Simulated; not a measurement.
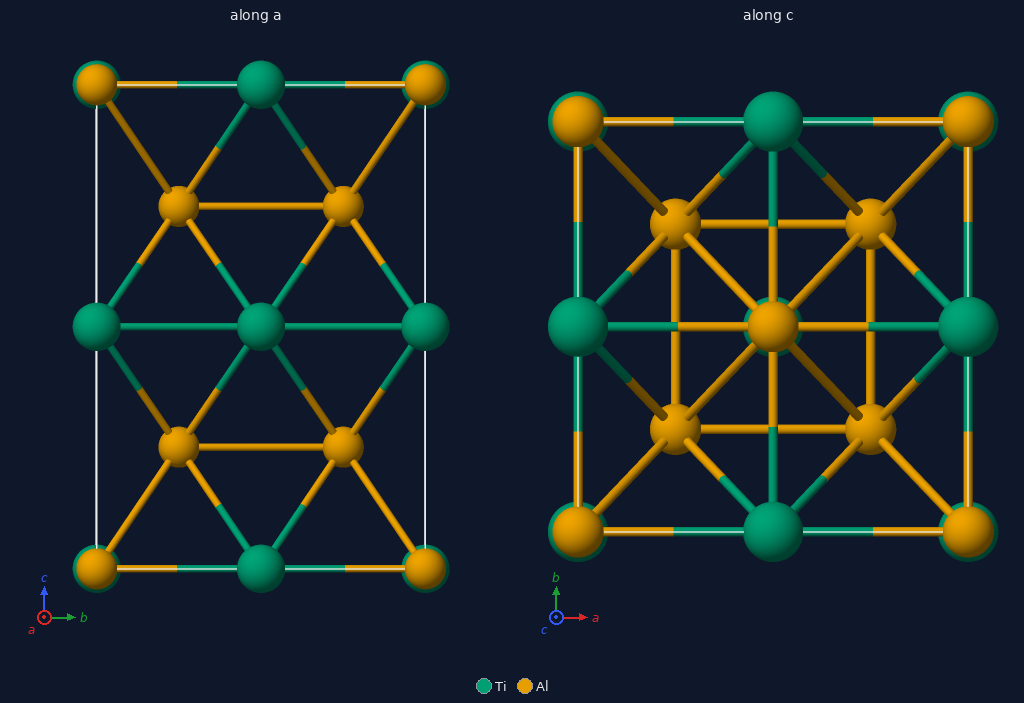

The crystal in a ball-and-stick representation, seen along the a axis and along the c axis. The lines enclose the conventional unit cell; boundary atoms appear with their images.

Ti₃Al₅, space group Cmmm (No. 65), a = 5.38 Å, b = 5.65 Å, c = 8.32 Å, α = 90.00°, β = 90.00°, γ = 90.00°.

Calculation details: DFT r2SCAN, scalar-relativistic, plane waves, PAW; wavefunction cutoff 500 eV, k-points about 0.16 Å⁻¹ apart, Gaussian smearing of 0.15 eV, no spin polarisation.

> What is the band gap, if any?

No gap: in this calculation bands cross the Fermi level.

> What is the pressure at this volume?

The computed pressure is 0.4 GPa (compressed: it would expand). The stress isn't hydrostatic: its largest component is 5.2 GPa in size.

The structure was taken from a structure listed in the Materials Project. The cell was then strained or its atoms displaced on purpose. The program was used for an electronic-structure calculation on it.

Timing: the r2SCAN single point behind this (8 atoms in its input) took 54 s of wall time on 2 threads of AMD EPYC 7R43 (Zen 3), with a peak memory of 0.96 GiB. The host was shared, so the time is rough. The program was a development build.
